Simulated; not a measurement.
**Run report: Ga₈N₉, nudged elastic band (part 3 of 3)**

The same run, continued: Ga₈N₉ (defect cell, 17 atoms in the cell); DFT PBE, scalar-relativistic, plane waves, PAW, spin-polarised; cutoff 420 eV, 3×3×3 k-mesh, Gaussian smearing of 0.02 eV, collinear spins. The structure derives from a Materials Project entry. It belongs to a series of runs on one base structure; here: climbing-image band for the jump of N by 0.73 A.

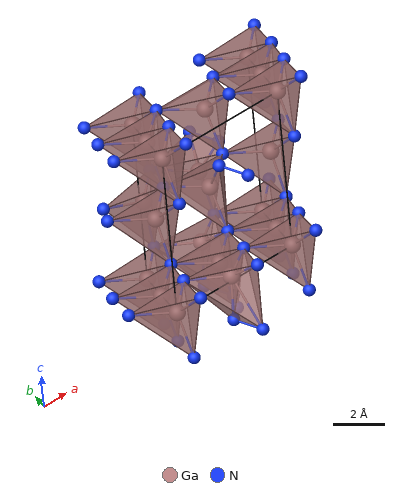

The input geometry (polyhedral view of the cell of the calculation, seen slightly off an axis; polyhedra are completed across the faces of the cell). An atom can appear more than once, as a periodic image.

### Output, continued
```
  k-point 2 ↑: bands = ["-9.5071", "-5.8517", "-5.5098", "-5.3703", "-5.3089", "-5.2359", "-5.2314", "-5.1897", "-4.2052", "-4.0239", "-3.9632", "-3.8663", "-3.8361", "-3.8165", "-3.8100", "-3.8047", "-3.7692", "-3.7453", "-3.7403", "-3.7218", "-3.7022", "-3.6658", "-3.6565", "-3.6527", "-3.6312", "-3.6222", "-3.5930", "-3.5827", "-3.5687", "-3.5492", "-3.5266", "-3.5082", "-3.4823", "-3.4735", "-3.4366", "-3.4079", "-3.4006", "-3.3150", "-3.2957", "-3.2741", "-3.2548", "-3.2236", "-2.8497", "-2.2411", "-2.1536", "-2.1264", "-1.9766", "-1.9620", "0.0543", "2.3767", "2.4361", "3.1375", "3.5769", "3.7289", "3.8739", "4.3391", "5.6275", "6.1223", "6.3354", "6.5718", "6.6200", "7.1150", "7.2536", "7.2770", "7.3886", "7.7588", "7.7648", "8.2029", "8.4605", "8.5735", "8.8893", "9.2232", "9.3005", "10.2732", "10.4448", "12.7523", "13.6140", "13.9919", "14.3075", "14.9958", "15.0803", "15.6415", "15.6909", "16.7234", "16.8639", "16.9935", "17.8506", "17.9634", "17.9917", "18.2798", "18.8789", "19.3270"]
  k-point 13 ↓: bands = ["-9.1142", "-5.5953", "-5.5166", "-5.3792", "-5.3167", "-5.2462", "-5.2135", "-5.1697", "-4.0864", "-3.9839", "-3.9044", "-3.8750", "-3.8515", "-3.8324", "-3.8052", "-3.7854", "-3.7550", "-3.7335", "-3.7178", "-3.6960", "-3.6877", "-3.6675", "-3.6554", "-3.6445", "-3.6319", "-3.6128", "-3.5971", "-3.5790", "-3.5687", "-3.5393", "-3.5262", "-3.5112", "-3.4933", "-3.4856", "-3.4706", "-3.4318", "-3.3769", "-3.3174", "-3.3094", "-3.2895", "-3.2663", "-3.2140", "-3.0731", "-2.6713", "-2.3861", "-2.0299", "-1.8087", "-1.7044", "0.5724", "2.8393", "3.2944", "3.6186", "3.9828", "4.2833", "4.7586", "4.9355", "5.2745", "5.7278", "5.8296", "5.9798", "6.3614", "6.7842", "6.9410", "7.2966", "7.4192", "7.6063", "7.7839", "7.9286", "8.0334", "8.1265", "8.2097", "9.0054", "9.2374", "10.9804", "11.5754", "14.0083", "14.4441", "14.7724", "15.3001", "15.6114", "15.9016", "16.2352", "16.4741", "16.8461", "16.9976", "17.0762", "17.3478", "17.6731", "17.8368", "18.1351", "18.4732", "19.0000"]
this run last wrote the band of iteration 7 to [file]
--- NEB band (7 images, 7 band iterations, 320 SCF iterations, 38 more in tests of the images' electronic states and relaxations of end points) ---
  forward barrier  = 0.085230 eV
  backward barrier = 0.085230 eV
  lagrangian_above_aufbau_ev (what the smearing adds, to first order; not taken off the barriers): saddle image -0.000669 eV, end points -0.000652 and -0.000652 eV
  climbing image's point = of an order that was not read
  energies are F+E_penalty+E_count in eV, relative to image 0
  image     s (Å)  Δ vs image 0  max|band force component| (eV/Å)     M (μB)  M_abs (μB)
      0    0.0000      0.000000                                 —    +1.0741      1.1156
      1    0.1986      0.022228                          6.088e-3    +1.0741      1.1160
      2    0.3972      0.069145                          2.193e-2    +1.0741      1.1218
  *   3    0.5958      0.085230                          3.068e-2    +1.0000      1.0591
      4    0.7944      0.069145                          2.194e-2    +1.0741      1.1218
      5    0.9930      0.022228                          6.088e-3    +1.0741      1.1160
      6    1.1917      0.000000                                 —    +1.0741      1.1156
  climbing-image geometry (image 3):
  cell:  # Å, volume = 188.2036 Å³
    - [0.0, 4.5484769755, -4.5484769755]
    - [4.5484769755, 4.5484769755, 0.0]
    - [4.5484769755, 0.0, -4.5484769755]
  atoms:
    - { symbol: Ga, position: [0.03154040111421802, -0.008724731314658174, 0.488592165540129] }
    - { symbol: Ga, position: [0.003350065003704883, 0.5038355057040389, 0.5001793898987028] }
    - { symbol: Ga, position: [0.49199298944901076, -0.007412598378975288, 0.4992858650119412] }
    - { symbol: Ga, position: [0.49137433365150873, 0.5313644240143962, 0.4886306207471586] }
    - { symbol: Ga, position: [-0.002138139098607661, -0.001467922214566153, 1.0018030309381944] }
    - { symbol: Ga, position: [0.0033500649375999836, 0.5038355058388737, 0.9926350394393635] }
    - { symbol: Ga, position: [0.4919929884524418, -0.00741259708880837, 1.0161337441059226] }
    - { symbol: Ga, position: [0.49811981582090903, 0.4984131400941404, 1.0017335220971508] }
    - { symbol: N, position: [0.11808478354502278, 0.12729808843643997, 0.12709817592039885] }
    - { symbol: N, position: [0.12457487903255293, 0.6250351012915828, 0.12519500977742548] }
    - { symbol: N, position: [0.6223834278755185, 0.12290586865892761, 0.12735535170597423] }
    - { symbol: N, position: [0.6268141138828363, 0.6186006348383914, 0.12710982482487837] }
    - { symbol: N, position: [0.11808478439938758, 0.12729808795616998, 0.6275189521643574] }
    - { symbol: N, position: [0.12829919402200957, 0.6279733018006439, 0.621863752019832] }
    - { symbol: N, position: [0.4891516369369809, 0.20311049582347007, 0.6538689344983197] }
    - { symbol: N, position: [0.62681411403321, 0.6186006335954819, 0.627475426403223] }
    - { symbol: N, position: [0.7036372349416959, 0.9879552828444504, 0.6542037401070266] }
```

### The last band as extended XYZ (Å, eV, eV/Å)
```
17
Lattice="0.0000 4.5485 -4.5485 4.5485 4.5485 0.0000 4.5485 0.0000 -4.5485" Properties=species:S:1:pos:R:3:forces:R:3 image=0 energy=-33721.55791
Ga    2.2023    0.0797   -2.3866   -0.0026   0.0031  -0.0018
Ga    4.5341    2.2868   -2.3053    0.0029   0.0018   0.0004
Ga    2.0875    2.1708   -4.4960   -0.0004  -0.0027  -0.0022
Ga    4.6344    4.6012   -4.4427    0.0083   0.0022  -0.0015
Ga    4.5574    0.0052   -4.5705    0.0005   0.0020   0.0004
Ga    6.8437    2.2796   -4.5267    0.0002  -0.0020   0.0038
Ga    4.7023    2.1697   -6.8579    0.0021  -0.0022  -0.0039
Ga    6.8023    4.5407   -6.8057    0.0027   0.0026   0.0016
N     1.2127    1.0972   -1.1073   -0.0002  -0.0024  -0.0040
N     3.4118    3.4124   -1.1409    0.0016  -0.0022   0.0039
N     1.1153    3.4256   -3.4015    0.0007  -0.0001   0.0010
N     3.4236    5.6800   -3.3759   -0.0056   0.0051   0.0039
N     3.3947    1.1459   -3.4504   -0.0015   0.0044  -0.0025
N     5.7014    3.3982   -3.4058   -0.0002  -0.0012  -0.0012
N     4.0353    3.1793   -5.4471    0.0092  -0.0003   0.0063
N     5.6027    5.6398   -5.7195   -0.0018  -0.0058  -0.0009
N     7.3001    7.8259   -5.8304   -0.0160  -0.0022  -0.0034
17
Lattice="0.0000 4.5485 -4.5485 4.5485 4.5485 0.0000 4.5485 0.0000 -4.5485" Properties=species:S:1:pos:R:3:forces:R:3 image=1 energy=-33721.53568
Ga    2.1971    0.1023   -2.3900    0.0162  -0.0046  -0.0191
Ga    4.5431    2.2992   -2.3047   -0.0110  -0.0069  -0.0082
Ga    2.1316    2.1767   -4.5213   -0.0624  -0.0096   0.0005
Ga    4.6238    4.6220   -4.4532   -0.0028  -0.0328  -0.0076
Ga    4.5615   -0.0040   -4.5596    0.0077   0.0074  -0.0097
Ga    6.8349    2.2983   -4.5153    0.0221  -0.0068   0.0016
Ga    4.6874    2.1796   -6.8379    0.0620  -0.0060   0.0030
Ga    6.8119    4.5389   -6.8087   -0.0041   0.0017   0.0051
N     1.2119    1.0983   -1.0953    0.0288  -0.0054   0.0035
N     3.4143    3.4136   -1.1353    0.0055   0.0037  -0.0037
N     1.1323    3.4076   -3.4045   -0.0031   0.0154   0.0017
N     3.4199    5.6893   -3.3777    0.0171   0.0110   0.0223
N     3.4085    1.1426   -3.4405   -0.0110   0.0131  -0.0271
N     5.6872    3.4257   -3.4111    0.0061  -0.0153  -0.0028
N     3.9892    3.1398   -5.3593    0.0365  -0.0165  -0.0990
N     5.6098    5.6381   -5.7256   -0.0268  -0.0135  -0.0126
N     7.3256    7.7701   -5.9587   -0.0809   0.0650   0.1519
17
Lattice="0.0000 4.5485 -4.5485 4.5485 4.5485 0.0000 4.5485 0.0000 -4.5485" Properties=species:S:1:pos:R:3:forces:R:3 image=2 energy=-33721.48876
Ga    2.1876    0.1055   -2.3773    0.0017  -0.0006  -0.0059
Ga    4.5530    2.3044   -2.2986   -0.0102  -0.0011  -0.0058
Ga    2.1838    2.1875   -4.5260   -0.0514  -0.0072  -0.0220
Ga    4.6302    4.6470   -4.4492   -0.0093  -0.0094   0.0070
Ga    4.5564   -0.0122   -4.5520    0.0072  -0.0019  -0.0031
Ga    6.8201    2.3051   -4.5180    0.0108  -0.0002   0.0068
Ga    4.6408    2.1882   -6.8389    0.0386  -0.0042   0.0224
Ga    6.8162    4.5363   -6.8138   -0.0061  -0.0015   0.0039
N     1.1890    1.1040   -1.0988    0.0235  -0.0084   0.0128
N     3.4122    3.4115   -1.1344   -0.0001   0.0036  -0.0005
N     1.1373    3.3947   -3.4080    0.0017   0.0029  -0.0006
N     3.4054    5.6818   -3.3963    0.0118   0.0140   0.0235
N     3.4192    1.1323   -3.4203   -0.0065   0.0151  -0.0257
N     5.6830    3.4366   -3.4113    0.0013  -0.0051  -0.0001
N     3.9563    3.1519   -5.2845    0.0458   0.0129  -0.0918
N     5.6333    5.6498   -5.7182   -0.0195  -0.0063  -0.0146
N     7.3948    7.7135   -6.0817   -0.0395  -0.0025   0.0938
17
Lattice="0.0000 4.5485 -4.5485 4.5485 4.5485 0.0000 4.5485 0.0000 -4.5485" Properties=species:S:1:pos:R:3:forces:R:3 image=3 energy=-33721.47268
Ga    2.1827    0.1038   -2.3658   -0.0259   0.0072  -0.0259
Ga    4.5667    2.3069   -2.2903   -0.0007  -0.0082   0.0004
Ga    2.2373    2.2041   -4.5088   -0.0186  -0.0277   0.0166
Ga    4.6394    4.6519   -4.4575    0.0229   0.0155   0.0229
Ga    4.5500   -0.0164   -4.5470   -0.0031   0.0098  -0.0031
Ga    6.8067    2.3069   -4.5302    0.0004  -0.0082  -0.0007
Ga    4.5881    2.2041   -6.8597    0.0166  -0.0277  -0.0186
Ga    6.8234    4.5327   -6.8220    0.0038   0.0080   0.0038
N     1.1571    1.1161   -1.1152    0.0018   0.0068   0.0028
N     3.4124    3.4096   -1.1361   -0.0002  -0.0035  -0.0002
N     1.1383    3.3899   -3.4102   -0.0002   0.0057  -0.0002
N     3.3918    5.6647   -3.4292   -0.0045   0.0081  -0.0025
N     3.4333    1.1161   -3.3914    0.0028   0.0068   0.0018
N     5.6849    3.4399   -3.4121    0.0007   0.0099   0.0007
N     3.8980    3.1487   -5.1990   -0.0240  -0.0240  -0.0240
N     5.6677    5.6647   -5.7051   -0.0025   0.0081  -0.0045
N     7.4693    7.6942   -6.1761    0.0307   0.0133   0.0307
17
Lattice="0.0000 4.5485 -4.5485 4.5485 4.5485 0.0000 4.5485 0.0000 -4.5485" Properties=species:S:1:pos:R:3:forces:R:3 image=4 energy=-33721.48876
Ga    2.1712    0.1055   -2.3609   -0.0059  -0.0006   0.0017
Ga    4.5790    2.3051   -2.2769    0.0068  -0.0002   0.0108
Ga    2.2580    2.1882   -4.4561    0.0224  -0.0042   0.0386
Ga    4.6478    4.6470   -4.4668    0.0070  -0.0094  -0.0093
Ga    4.5450   -0.0122   -4.5405   -0.0031  -0.0019   0.0072
Ga    6.7983    2.3044   -4.5439   -0.0058  -0.0011  -0.0102
Ga    4.5710    2.1875   -6.9132   -0.0220  -0.0072  -0.0514
Ga    6.8316    4.5363   -6.8293    0.0039  -0.0015  -0.0061
N     1.1281    1.1323   -1.1293   -0.0257   0.0151  -0.0065
N     3.4141    3.4115   -1.1363   -0.0005   0.0036  -0.0001
N     1.1405    3.3947   -3.4112   -0.0006   0.0029   0.0017
N     3.3787    5.6498   -3.4637   -0.0146  -0.0063  -0.0195
N     3.4497    1.1040   -3.3595    0.0128  -0.0084   0.0235
N     5.6857    3.4366   -3.4140   -0.0001  -0.0051   0.0013
N     3.8124    3.1519   -5.1406   -0.0918   0.0129   0.0458
N     5.7007    5.6818   -5.6916    0.0235   0.0140   0.0118
N     7.5637    7.7135   -6.2506    0.0938  -0.0025  -0.0395
17
Lattice="0.0000 4.5485 -4.5485 4.5485 4.5485 0.0000 4.5485 0.0000 -4.5485" Properties=species:S:1:pos:R:3:forces:R:3 image=5 energy=-33721.53568
Ga    2.1584    0.1023   -2.3513   -0.0191  -0.0046   0.0162
Ga    4.5816    2.2983   -2.2620    0.0016  -0.0068   0.0221
Ga    2.2591    2.1796   -4.4095    0.0030  -0.0060   0.0620
Ga    4.6438    4.6220   -4.4731   -0.0076  -0.0328  -0.0028
Ga    4.5373   -0.0040   -4.5355   -0.0097   0.0074   0.0077
Ga    6.7923    2.2992   -4.5538   -0.0082  -0.0069  -0.0110
Ga    4.5757    2.1767   -6.9653    0.0005  -0.0096  -0.0624
Ga    6.8367    4.5389   -6.8335    0.0051   0.0017  -0.0041
N     1.1079    1.1426   -1.1400   -0.0271   0.0131  -0.0110
N     3.4132    3.4136   -1.1342   -0.0037   0.0037   0.0055
N     1.1440    3.4076   -3.4162    0.0017   0.0154  -0.0031
N     3.3714    5.6381   -3.4871   -0.0126  -0.0135  -0.0268
N     3.4532    1.0983   -3.3366    0.0035  -0.0054   0.0288
N     5.6858    3.4257   -3.4098   -0.0028  -0.0153   0.0061
N     3.7377    3.1398   -5.1077   -0.0990  -0.0165   0.0365
N     5.7193    5.6893   -5.6771    0.0223   0.0110   0.0171
N     7.6868    7.7701   -6.3198    0.1519   0.0650  -0.0809
17
Lattice="0.0000 4.5485 -4.5485 4.5485 4.5485 0.0000 4.5485 0.0000 -4.5485" Properties=species:S:1:pos:R:3:forces:R:3 image=6 energy=-33721.55791
Ga    2.1618    0.0797   -2.3462   -0.0018   0.0031  -0.0026
Ga    4.5702    2.2796   -2.2533    0.0038  -0.0020   0.0002
Ga    2.2391    2.1697   -4.3947   -0.0039  -0.0022   0.0021
Ga    4.6543    4.6012   -4.4625   -0.0015   0.0022   0.0083
Ga    4.5265    0.0052   -4.5396    0.0004   0.0020   0.0005
Ga    6.7917    2.2868   -4.5629    0.0004   0.0018   0.0029
Ga    4.6009    2.1708   -7.0094   -0.0022  -0.0027  -0.0004
Ga    6.8397    4.5407   -6.8431    0.0016   0.0026   0.0027
N     1.0980    1.1459   -1.1537   -0.0025   0.0044  -0.0015
N     3.4076    3.4124   -1.1367    0.0039  -0.0022   0.0016
N     1.1470    3.4256   -3.4331    0.0010  -0.0001   0.0007
N     3.3775    5.6398   -3.4943   -0.0009  -0.0058  -0.0018
N     3.4412    1.0972   -3.3358   -0.0040  -0.0024  -0.0002
N     5.6912    3.3982   -3.3955   -0.0012  -0.0012  -0.0002
N     3.6499    3.1793   -5.0616    0.0063  -0.0003   0.0092
N     5.7210    5.6800   -5.6734    0.0039   0.0051  -0.0056
N     7.8150    7.8259   -6.3454   -0.0034  -0.0022  -0.0160
```

This output came from the following input.

### The input
```yaml
crystal:
  lattice:
    - [0.0, 4.5484769755, -4.5484769755]
    - [4.5484769755, 4.5484769755, 0.0]
    - [4.5484769755, 0.0, -4.5484769755]
  atoms:
    - { symbol: Ga, position: [0.0290215121, -0.0115083062, 0.4956922159] }
    - { symbol: Ga, position: [0.0063768119, 0.4963838521, 0.5004463896] }
    - { symbol: Ga, position: [0.5033916537, -0.0261302044, 0.4850818181] }
    - { symbol: Ga, position: [0.4847149053, 0.5268777109, 0.49201857] }
    - { symbol: Ga, position: [0.002013196, -0.000874037, 1.0028281731] }
    - { symbol: Ga, position: [-0.0041013526, 0.5052850048, 0.9993236504] }
    - { symbol: Ga, position: [0.4754636798, 0.0015540551, 1.0322620806] }
    - { symbol: Ga, position: [0.4995208531, 0.4987775901, 0.9967342413] }
    - { symbol: "N", position: [0.1090226807, 0.1322090649, 0.1344127796] }
    - { symbol: "N", position: [0.1254791469, 0.6247421173, 0.1253555211] }
    - { symbol: "N", position: [0.6278774253, 0.1252578827, 0.1199543599] }
    - { symbol: "N", position: [0.619153473, 0.629624392, 0.1230581132] }
    - { symbol: "N", position: [0.1320894364, 0.1198470969, 0.6265004865] }
    - { symbol: "N", position: [0.1211957366, 0.6259033238, 0.6275805071] }
    - { symbol: "N", position: [0.5046857452, 0.1943029752, 0.6928789275], spin: 0.21 }
    - { symbol: "N", position: [0.632799773, 0.6071247419, 0.6246444789] }
    - { symbol: "N", position: [0.6987220116, 1.0218309618, 0.5831188686], spin: 0.26 }
basis:
  ecutwfc: 420
  xc_grid: 2
kpoints:
  mp_grid: { grid: [3, 3, 3], shift: [0.0, 0.0, 0.0] }
hamiltonian:
  xc: pbe
scf:
  occupations: { method: gaussian, width: 0.02 }
output:
  forces: true
magnetization:
  spin_polarized: true
neb:
  images: 5
  f_tol: 0.05
  max_iterations: 70
  order_check: false
  final_atoms:
    - { symbol: Ga, position: [0.0290215121, -0.0115083062, 0.4867945782] }
    - { symbol: Ga, position: [-0.0041013526, 0.5052850048, 0.4994926975] }
    - { symbol: Ga, position: [0.4754636798, 0.0015540551, 0.4907201846] }
    - { symbol: Ga, position: [0.4847149053, 0.5268777109, 0.4963888139] }
    - { symbol: Ga, position: [0.002013196, -0.000874037, 0.996032668] }
    - { symbol: Ga, position: [0.0063768119, 0.4963838521, 0.9967929464] }
    - { symbol: Ga, position: [0.5033916537, -0.0261302044, 1.0376567326] }
    - { symbol: Ga, position: [0.4995208531, 0.4987775901, 1.0049673156] }
    - { symbol: "N", position: [0.1320894364, 0.1198470969, 0.1215629802] }
    - { symbol: "N", position: [0.1254791469, 0.6247421173, 0.1244232147] }
    - { symbol: "N", position: [0.6278774253, 0.1252578827, 0.1269103321] }
    - { symbol: "N", position: [0.632799773, 0.6071247419, 0.1354310062] }
    - { symbol: "N", position: [0.1090226807, 0.1322090649, 0.6243554747] }
    - { symbol: "N", position: [0.1211957366, 0.6259033238, 0.6253204324] }
    - { symbol: "N", position: [0.5046857452, 0.1943029752, 0.6081323521] }
    - { symbol: "N", position: [0.619153473, 0.629624392, 0.6281640218] }
    - { symbol: "N", position: [0.6987220116, 1.0218309618, 0.696328158] }
```

Command:
```bash
dft run input.yaml --threads 4 --pin off --max-ram 10240MiB --backend cpu --events-out ev --progress --plain --runs-dir out
```

### Key numbers

- outcome: converged
- highest image above the start: 0.085 eV
- highest image above the end: 0.085 eV
- electrons treated: 149
- hardware: 4 threads of Intel Xeon (Granite Rapids), 192 GiB of memory available, shared host
- wall time: 6.4 min (CPU time 18 min)
- peak memory: 2.7 GiB

### Notes

The order of the saddle point was not checked.
